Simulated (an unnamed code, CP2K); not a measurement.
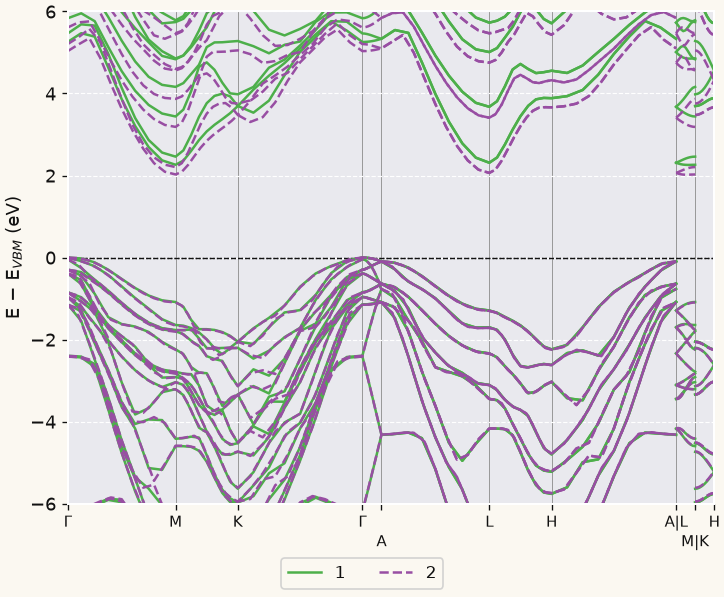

Band structures of SiC, space group P6_3mc, 12 atoms in the cell (a = 3.095 Å, c = 15.170 Å (hexagonal axes)), by two programs with one functional on the same cell. Each is counted from its own valence-band top.

> Which curve is which? The runs: PBE (CP2K), PBE (unnamed code).

1 is PBE (CP2K); 2 is PBE (unnamed code). PBE (CP2K) gives a gap of 2.26 eV along the path and PBE (unnamed code) gives a gap of 2.02 eV along the path.

Settings. PBE (CP2K): POTENTIAL_UZH Si GTH-PBE-q4, C GTH-PBE-q4; DZVP-MOLOPT-PBE-GTH basis, no spin polarisation, no spin-orbit coupling, 8×8×2 k mesh, Fermi-Dirac smearing of 0.05 eV (CP2K 2026.2). PBE (unnamed code): unnamed-code PAW earlier set, no spin polarisation, no spin-orbit coupling, 10×10×2 k mesh, 820 eV cutoff, Fermi-Dirac smearing of 0.05 eV (unnamed code).

Bands are joined in order of energy. LDA, GGA and most meta-GGA functionals understate gaps. PBE (CP2K): the basis of atomic orbitals isn't converged, which shifts gaps and empty levels.

Wall times with 12 atoms in the input: PBE band structure in the unnamed code, 39 s on 2 threads of Intel Xeon Platinum 8488C (Sapphire Rapids). The hosts were shared with other jobs. The unnamed code was a development build.
